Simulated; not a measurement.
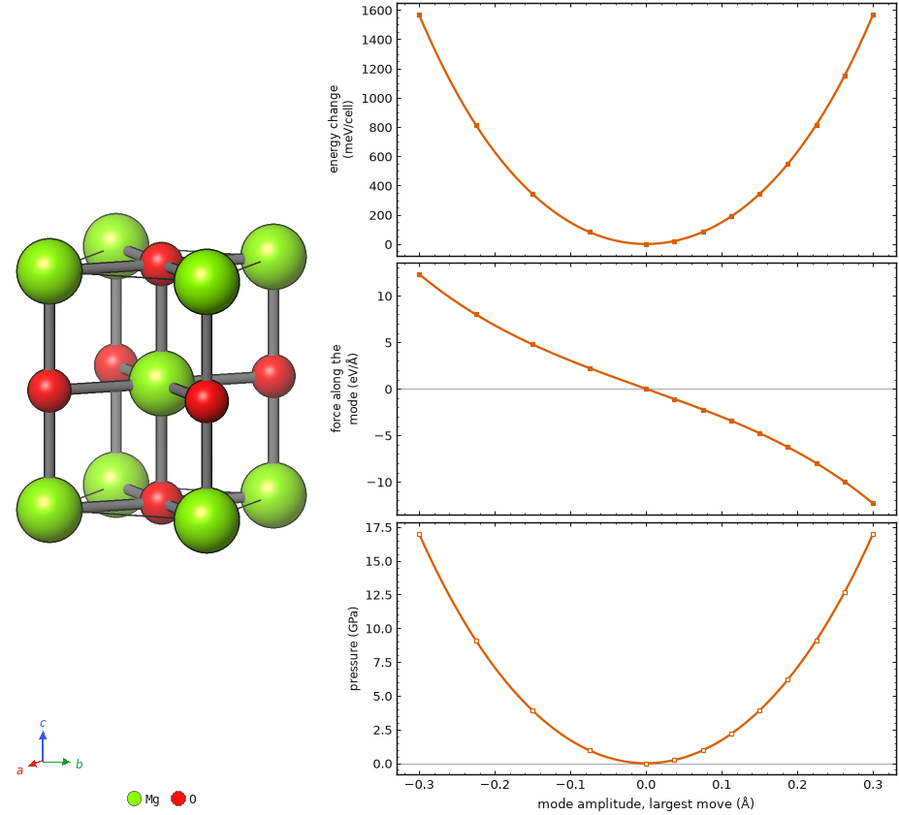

Energy change, force along the mode and pressure against mode amplitude for MgO, space group Fm-3m (No. 225). The cell is drawn beside the plot.

The points at mode amplitude −0.225, −0.075, 0.15 and 0.3 follow from computed ones by symmetry.

The energy rises on both sides of the starting structure, which is therefore a minimum along this path. The energy change is 1568.0 meV/cell at mode amplitude −0.3000 Å and 1568.0 meV/cell at 0.3000 Å; the lowest computed point is at mode amplitude 0.0000 Å (0.0 meV/cell), in a single well. The force along the mode falls from 12.3 eV/Å at mode amplitude −0.3000 Å to −12.3 eV/Å at 0.3000 Å, and changes sign near 0.000 Å. The pressure goes from 17.0 GPa at mode amplitude −0.3000 Å to 17.0 GPa at 0.3000 Å, not monotonically, with a low of 0.0 GPa at 0.0000 Å. The harmonic force constant k (E = k x²/2 near the start) is 29 eV/Å².

How it was computed, with an electronic-structure code: a normal mode of the cell frozen into a crystal at growing amplitude, by plane-wave density functional theory with PAW datasets, free energies less that of the undisturbed cell, pressure positive in compression; scalar-relativistic. Level: PBE, no spin polarisation.

- wave cutoff: 420 eV
- k mesh: 8×8×6
- occupations: Gaussian
- smearing width: 0.05 eV
- k shift: (0, 0, 0) (mesh steps)
- start: relaxed

Structure:
```
CELL_PARAMETERS angstrom
0.00000 -2.12692 -2.12692
0.00000 2.12692 -2.12692
4.25385 0.00000 0.00000
ATOMIC_POSITIONS crystal
Mg 0.50000 0.50000 0.50000
Mg 0.00000 0.00000 0.00000
O 0.50000 0.50000 0.00000
O 0.00000 0.00000 0.50000
```

Displacement pattern for amplitude 1 (x, y, z for each atom, in the order of the cell):
| atom | x | y | z |
| --- | --- | --- | --- |
| Mg1 | 1.00 | 0.00 | 0.00 |
| Mg2 | −1.00 | 0.00 | 0.00 |
| O3 | −0.14 | 0.00 | 0.00 |
| O4 | 0.14 | 0.00 | 0.00 |

Cost: 9 of the runs behind this (PBE single point; inputs of 4 atoms) took 0.8 to 1.4 s of wall time each (median 1.1 s), on 2 threads of virtual AMD Turin (Zen 5). Launch command: `dft run input.yaml --threads 2 --pin off --max-ram 5120MiB --backend cpu --events-out ev --progress --plain --runs-dir out`. The hosts were shared, and the program was a development build.
